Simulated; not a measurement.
Geometry relaxation, with input and output: HgPd

HgPd (P4/mmm, 2 atoms in the cell), computed with DFT PBEsol, scalar-relativistic, plane waves, PAW, no spin polarisation.

The structure derives from an entry of the Crystallography Open Database. It belongs to a series of runs on one base structure; here: volume × 1.06, shape and atoms relaxed.

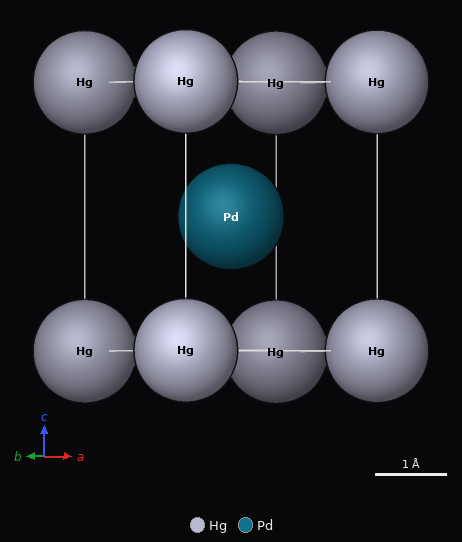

**Figure 1.** The starting structure (spheres-only view of the cell of the calculation, seen at an oblique angle). An atom can appear more than once, as a periodic image.

Input file:
```yaml
crystal:
  lattice:
    - [3.0685578625, 0.0, 0.0]
    - [0.0, 3.0685578625, 0.0]
    - [0.0, 0.0, 3.8156014873]
  atoms:
    - { symbol: Hg, position: [0.0, 0.0, 0.0] }
    - { symbol: Pd, position: [0.5, 0.5, 0.5] }
basis:
  ecutwfc: 420
kpoints:
  mp_grid: { grid: [14, 14, 12] }
hamiltonian:
  xc: pbesol
scf:
  occupations: { method: gaussian, width: 0.1 }
output:
  forces: true
  stress: true
  eigenvalues: true
  write_density: true
  write_potential: true
  elf: true
  volumetric_format: npy
relax:
  adjacent_minimum: "off"
  f_tol: 0.01
  max_steps: 30
  cell: { stress_tol: 0.1, fix: [volume] }
```

Run on 1 thread of Arm Neoverse V2, 24 GiB of memory available, shared host.

Command:
```bash
dft run input.yaml --threads 1 --pin off --max-ram 2560MiB --backend cpu --events-out ev --progress --plain --runs-dir out
```

Output:
```
Engine: dft, aarch64-unknown-linux-gnu
Pseudopotentials: kind: paw
Pseudopotential: Hg, paw, valence charge 20, recommended cutoff 420 eV (normal), Hg.paw
Pseudopotential: Pd, paw, valence charge 18, recommended cutoff 420 eV (normal), Pd.paw
Functional definition: PBEsol
  exchange = pbesol_x
  correlation = pbesol_c
Crystal: 2 atoms, lattice volume = 35.928 Å³
Basis set: ecut = 420 eV, 709 PW (Γ), exchange–correlation on 48×48×54 points (8 copies of the dense FFT grid, shifted against one another)
Bands: 23, of which v1, the nominal top of the filled ones, is band 19 counted from 1 (18 counted from 0)
Symmetry: 16 space group operations
Space group: P4/mmm (ITA 123), of the structure as read, at distance tolerance 3.3e-5 Å
k-points: 252 of 2352
Non-local potential: Hg, projectors of the file, l = 0: 3, l = 1: 2, l = 2: 2, l = 3: 1
Non-local potential: Pd, projectors of the file, l = 0: 2, l = 1: 2, l = 2: 2, l = 3: 1
PAW form: soft (Blöchl's): semilocal exchange-correlation on the pseudo side does not see the compensation charge
PAW frozen core: Hg, regenerated for the run's functional, and the local potential with it (the file was generated under x = pbe(κ = 0.804, μ = 0.2195149727645171), c = pbe(β = 0.06672455060314922))
PAW frozen core: Pd, regenerated for the run's functional, and the local potential with it (the file was generated under x = pbe(κ = 0.804, μ = 0.2195149727645171), c = pbe(β = 0.06672455060314922))
PAW one-centre angular grid: Hg, 590 points (default); XC on 64 Gauss nodes
PAW one-centre angular grid: Pd, 590 points (default); XC on 64 Gauss nodes
Initial density: superposition of atomic densities (neutral atoms: chi_scale 0, normalization atom), corrected by the library's trained network
Initial wavefunctions: pseudopotential atomic-orbital guess
Functional: x = pbesol(κ = 0.804, μ = 0.12345679012345678), c = pbesol(β = 0.046)
SCF iter   1: F=—  HF=-20575.131831 eV  |F-HF|=—  |Δ(HF+E_count)|=         —  Δρ=1.25e-2  dr2=6.55e-2  ethr=1.77e-3  ⟨swp⟩=5.0  Hψ=22773  notcnv=0
preconditioner: auto → Kerker (q_TF=auto, 2.754 Å⁻¹)  [metal: Δε(μ)=0.022 eV  Ē_g=10.818 eV  σ=0.100 eV  W_gap=0.12  n_scr=14 (ndim 8)  ℏωp=29.1 eV  f_vac=0.000  D(μ)=0.52/eV (n_scr^D=0)]
SCF iter   2: F=—  HF=-20575.119900 eV  |F-HF|=—  |Δ(HF+E_count)|=   1.19e-2  Δρ=2.88e-3  dr2=1.71e-3  ethr=1.72e-4  ⟨swp⟩=2.1  Hψ=9282  notcnv=0  defer=13
SCF iter   3: F=—  HF=-20575.119593 eV  |F-HF|=—  |Δ(HF+E_count)|=   3.07e-4  Δρ=1.47e-3  dr2=5.10e-4  ethr=4.51e-6  ⟨swp⟩=2.3  Hψ=8434  notcnv=0  defer=13
SCF iter   4: F=—  HF=-20575.119452 eV  |F-HF|=—  |Δ(HF+E_count)|=   1.41e-4  Δρ=2.23e-4  dr2=2.20e-5  ethr=1.34e-6  ⟨swp⟩=2.5  Hψ=8983  notcnv=0  defer=13
SCF iter   5: F=—  HF=-20575.119446 eV  |F-HF|=—  |Δ(HF+E_count)|=   6.60e-6  Δρ=6.63e-5  dr2=2.58e-6  ethr=5.78e-8  ⟨swp⟩=2.0  Hψ=7730  notcnv=0  defer=13
SCF iter   6: F=—  HF=-20575.119445 eV  |F-HF|=—  |Δ(HF+E_count)|=   6.31e-7  Δρ=2.41e-5  dr2=2.60e-7  ethr=6.79e-9  ⟨swp⟩=2.5  Hψ=8249  notcnv=0  defer=13
SCF iter   7: F=-20575.119445 eV  HF=-20575.119445 eV  |F-HF|=5.94e-9  |Δ(HF+E_count)|=   5.85e-8  Δρ=5.48e-6  dr2=1.32e-8  ethr=2.63e-10  ⟨swp⟩=7.8  Hψ=32954  notcnv=0
SCF 1 converged in 7 iterations: F = -20575.119445 eV  dr2 = 1.32e-8
  greatest PAW one-centre occupation: 1.000 electrons in one spin orbital (limit 2), on the Hg atom at site 0 (counted from 0), in its partial waves of l = 0
relax step   1: F+E_penalty+E_count = -20575.11944493 eV  Δ(F+E_penalty+E_count) = +0.000e0 eV  max|allowed force component| = 0.000e0 eV/Å  Δτ_max = 0.0000 Å  P = -7.221 GPa  Ω = 35.928 Å³  fix = [volume]  reactions: volume -7.221 GPa  (7 SCF iters, dr2 threshold 1.00e-7 eV, accepted)
Initial density: handed on by an earlier stage of this run
Initial wavefunctions: pseudopotential atomic-orbital guess (no wavefunctions were taken with the density)
iter 1 solved again at ethr=9.79e-9 eV; its pass at ethr=3.10e-3 eV (dr2=3.72e-6 eV) is discarded
SCF iter   1: F=—  HF=-20575.119451 eV  |F-HF|=—  |Δ(HF+E_count)|=         —  Δρ=5.74e-6  dr2=1.46e-8  ethr=9.79e-9  ⟨swp⟩=3.2  Hψ=37936  notcnv=0
preconditioner: auto → Kerker (q_TF=auto, 2.754 Å⁻¹)  [metal: Δε(μ)=0.032 eV  Ē_g=10.856 eV  σ=0.100 eV  W_gap=0.18  n_scr=14 (ndim 8)  ℏωp=29.1 eV  f_vac=0.000  D(μ)=0.54/eV (n_scr^D=2)]
SCF iter   2: F=—  HF=-20575.119445 eV  |F-HF|=—  |Δ(HF+E_count)|=   5.76e-6  Δρ=3.35e-6  dr2=4.38e-9  ethr=3.85e-11  ⟨swp⟩=2.2  Hψ=9343  notcnv=0
SCF iter   3: F=—  HF=-20575.119445 eV  |F-HF|=—  |Δ(HF+E_count)|=  1.02e-10  Δρ=1.95e-6  dr2=1.91e-9  ethr=1.15e-11  ⟨swp⟩=1.0  Hψ=5796  notcnv=0
SCF iter   4: F=-20575.119445 eV  HF=-20575.119445 eV  |F-HF|=1.82e-11  |Δ(HF+E_count)|=  3.24e-10  Δρ=3.50e-7  dr2=5.97e-11  ethr=1.00e-12  ⟨swp⟩=4.6  Hψ=27164  notcnv=0
SCF 2 converged in 4 iterations: F = -20575.119445 eV  dr2 = 5.97e-11
relax step   2: F+E_penalty+E_count = -20575.11944493 eV  Δ(F+E_penalty+E_count) = -4.653e-9 eV  max|allowed force component| = 2.761e-30 eV/Å  Δτ_max = 0.0000 Å  P = -7.220 GPa  Ω = 35.928 Å³  fix = [volume]  reactions: volume -7.220 GPa  stress off target by 4.98e-3 GPa on what of the cell is left free  SCF on the basis re-selected at this cell (its energy is not comparable with the rows above)  (4 SCF iters)
```

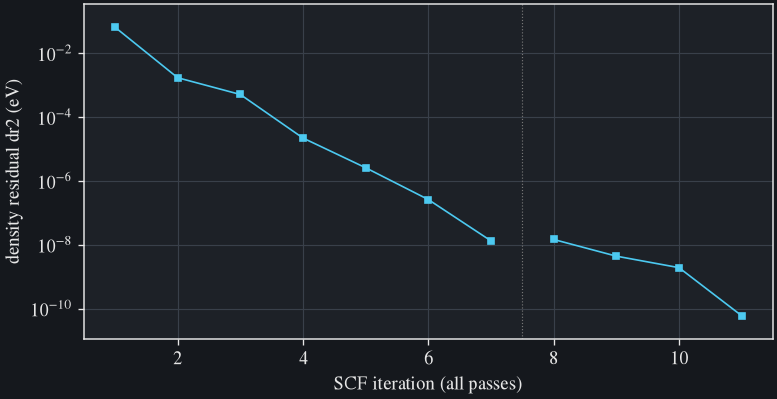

**Figure 2.** Convergence of the self-consistent field: density residual dr2 against the SCF iteration. The dotted lines part the SCF passes of the relaxation: geometry steps, rejected trials and re-solves on a re-selected basis. The passes take 7 and 4 iterations.

```
basis re-selected at this cell: Δ(F+E_penalty+E_count) = -4.653e-9 eV, ΔP = +0.000 GPa vs the last step (what re-selecting the basis moved, of the pressure what is left beyond the Pulay correction that the steps carried, after the strain that the cell walked since its last selection, with what the two solves' SCF thresholds leave and, on support functions, any second-order correction that the steps lacked; it is no measure of the basis error at this ecutwfc). This SCF's stress stands 4.98e-3 GPa from its target on what of the cell is left free (relax.cell.stress_tol is 1.00e-1 GPa) and its largest allowed force component is 2.76e-30 eV/Å (relax.f_tol is 1.00e-2 eV/Å): within both
SCF converged after 4 iterations
Free energy (F): -20575.119445 eV
Harris-Foulkes:  -20575.119445 eV  (|F-HF|=1.82e-11)
Internal energy: -20575.116743 eV  (E = F + TS)
E sigma→0 (E₀):  -20575.118094 eV
Entropy (-TS):   -0.002702 eV (-1.351 meV/atom)
Fermi energy:    18.122774 eV
--- Per-component energies (eV) ---
  E_band       = -494.129731
  E_kinetic    = 1116.688423
  E_local      = -4090.476706  (includes V_loc(G=0)·N_el)
  E_nonlocal   = 296.230720
  E_hartree    = 1714.245807
  E_xc         = -386.255627
  E_vxc        = -472.408931  (∫ρ·V_xc dr)
  E_paw        = -13485.462384  (= ΣΔE_a)
  E_vpaw       = -772.656136  (= ΣTr[D̂ρ^β])
  E_aug_tail   = 0.001131  (compensation charges beyond the density's cutoff)
  E_ewald      = -5740.719282
  E_core_change = 0.631175  (= ΣΔE_core)
  E_smearing   = -0.002702  (= −TS)
  E_closure    = -0.000000  (closes the sum)
  Σ components = -20575.119445   (vs F -20575.119445, Δ=0.00e0)
--- Forces (eV/Å), atoms counted from 1 ---
  atom   1  Hg    -0.00000000     0.00000000     0.00000000
  atom   2  Pd     0.00000000     0.00000000     0.00000000
  max |Σ_I F_I| component: 5.52e-30 eV/Å
--- Stress (GPa, compression-positive) ---
       -7.217874       0.000000       0.000000
        0.000000      -7.217874       0.000000
        0.000000       0.000000      -7.225351
  P = ⅓ Tr σ = -7.2204 GPa (-72.204 kbar)
--- Band table (eV; the first three rows and the last of 252) ---
  k-point 0: bands = ["-96.9557", "-65.8654", "-45.3344", "-45.3344", "-45.3221", "-31.6619", "-31.5911", "-31.5911", "8.8413", "9.8943", "10.2169", "11.3575", "11.3575", "11.8033", "14.9612", "15.5197", "16.6854", "16.6854", "16.8530", "20.5188", "25.7147", "26.1725", "26.1725"]
  k-point 1: bands = ["-96.9557", "-65.8654", "-45.3344", "-45.3344", "-45.3222", "-31.6623", "-31.5911", "-31.5911", "8.9108", "9.9054", "10.2622", "11.3637", "11.3637", "11.8077", "14.9377", "15.4865", "16.6307", "16.6307", "16.8440", "19.9445", "26.3474", "26.3474", "26.4356"]
  k-point 2: bands = ["-96.9557", "-65.8654", "-45.3344", "-45.3344", "-45.3224", "-31.6633", "-31.5911", "-31.5911", "9.1048", "9.9364", "10.4059", "11.3812", "11.3812", "11.8199", "14.8732", "15.3696", "16.4859", "16.4859", "16.8191", "18.7696", "26.8515", "26.8515", "28.0677"]
  k-point 251: bands = ["-96.9539", "-65.8575", "-45.3675", "-45.3675", "-45.3178", "-31.6552", "-31.6510", "-31.6510", "10.1687", "10.6100", "10.6100", "11.8579", "12.4745", "14.1102", "14.3779", "14.3779", "16.5338", "17.3760", "19.5271", "23.2826", "23.2826", "24.2949", "24.2949"]
--- Relaxed structure (1 steps of the walk, 1 accepted, 1 SCFs on fresh bases) ---
  F+E_penalty+E_count = -20575.11944493 eV   max|allowed force component| = 2.761e-30 eV/Å   (the final SCF, on the basis selected at the relaxed cell)
  cell:  # Å, volume = 35.9279 Å³
    - [3.0685578625, 0.0, 0.0]
    - [0.0, 3.0685578625, 0.0]
    - [0.0, 0.0, 3.8156014873]
  atoms:
    - { symbol: Hg, position: [0.0, 0.0, 0.0] }
    - { symbol: Pd, position: [0.5, 0.5, 0.49999999999999994] }
```

Trajectory as extended XYZ (Å, eV, eV/Å), 2 frames, from step=1 to step=2:
```
2
Lattice="3.0686 0.0000 0.0000 0.0000 3.0686 0.0000 0.0000 0.0000 3.8156" Properties=species:S:1:pos:R:3:forces:R:3 step=1 energy=-20575.11945 pressure_GPa=-7.22
Hg    0.0000    0.0000    0.0000    0.0000   0.0000   0.0000
Pd    1.5343    1.5343    1.9078    0.0000   0.0000   0.0000
2
Lattice="3.0686 0.0000 0.0000 0.0000 3.0686 0.0000 0.0000 0.0000 3.8156" Properties=species:S:1:pos:R:3:forces:R:3 step=2 energy=-20575.11945 pressure_GPa=-7.22
Hg    0.0000    0.0000    0.0000    0.0000   0.0000   0.0000
Pd    1.5343    1.5343    1.9078    0.0000   0.0000   0.0000
```

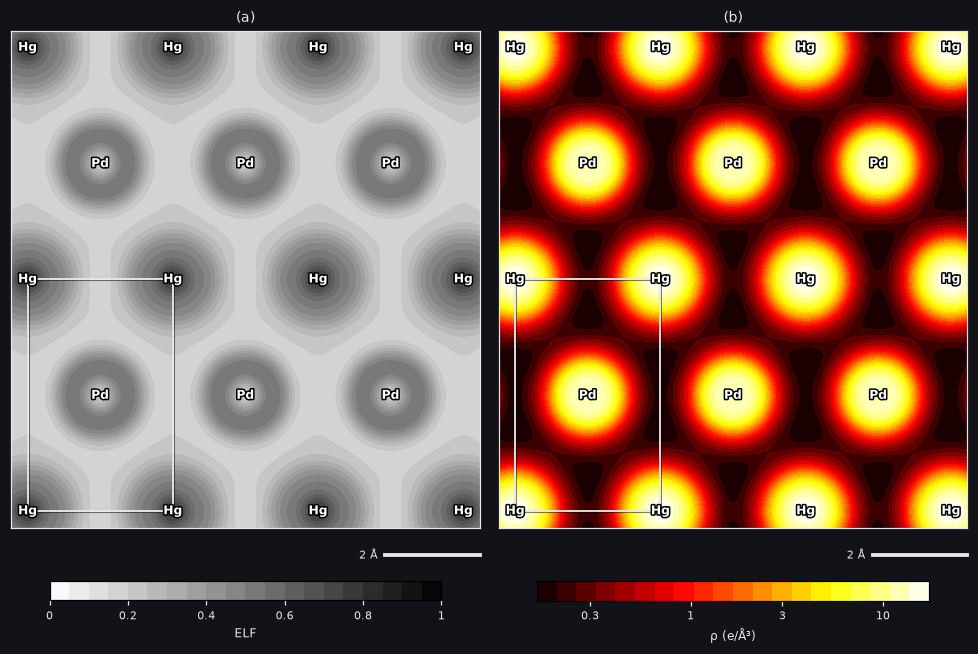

**Figure 3.** (a) electron localisation function; (b) valence pseudo-density on the (011̄) plane of the conventional cell. Hg–Pd (2.89 Å): ρ at the midpoint is about 0.25 e/Å³; the ELF is about 0.20 at the midpoint; no shared electron pair. Hg–Hg (3.07 Å): the density is about 0.2 e/Å³ at the midpoint; the ELF is about 0.15 at the midpoint; no localised pair between them. Pd–Pd (3.07 Å): ρ is about 0.19 e/Å³ halfway; the ELF is about 0.20 at the midpoint (no localised pair between them). Away from the nuclei the density in this plane falls to 0.16 e/Å³ at its lowest. The strong features right at Hg and Pd lie inside the PAW spheres (semicore, d or f shells) and say nothing about bonding. In a PAW calculation such maps are meaningful between the atoms, not at the nuclei.

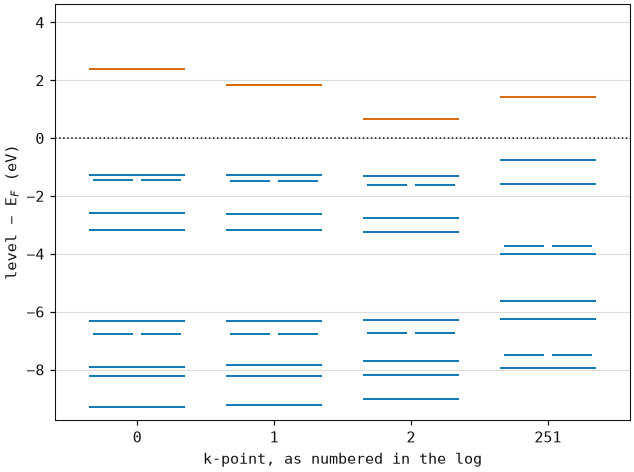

**Figure 4.** Kohn–Sham levels near the Fermi level (dotted) at the few k-points that the log prints; levels within 0.02 eV of each other stand side by side. The system is metallic on the full mesh.

Results in brief:

| quantity | value |
| --- | --- |
| outcome | converged |
| space group (tolerance 0.01 Å) | P4/mmm (123) |
| electrons treated | 38 |
| free energy | −20575.1194 eV |
| Fermi energy | 18.123 eV |
| gap on the k-point mesh | none (metallic) |
| pressure | −7.22 GPa |
| final volume | 35.93 Å³ |
| largest force (length of the vector) at the end | under 0.001 eV/Å |
| final cell | a = 3.069 Å, b = 3.069 Å, c = 3.816 Å, α = 90.00°, β = 90.00°, γ = 90.00° |
| wall time | 20 s |
| peak memory | 0.45 GiB |

Remarks:

Spin–orbit coupling is left out, which matters for Hg. The cell is under a tension of 7.2 GPa at this level, so it is not at its volume of zero pressure.
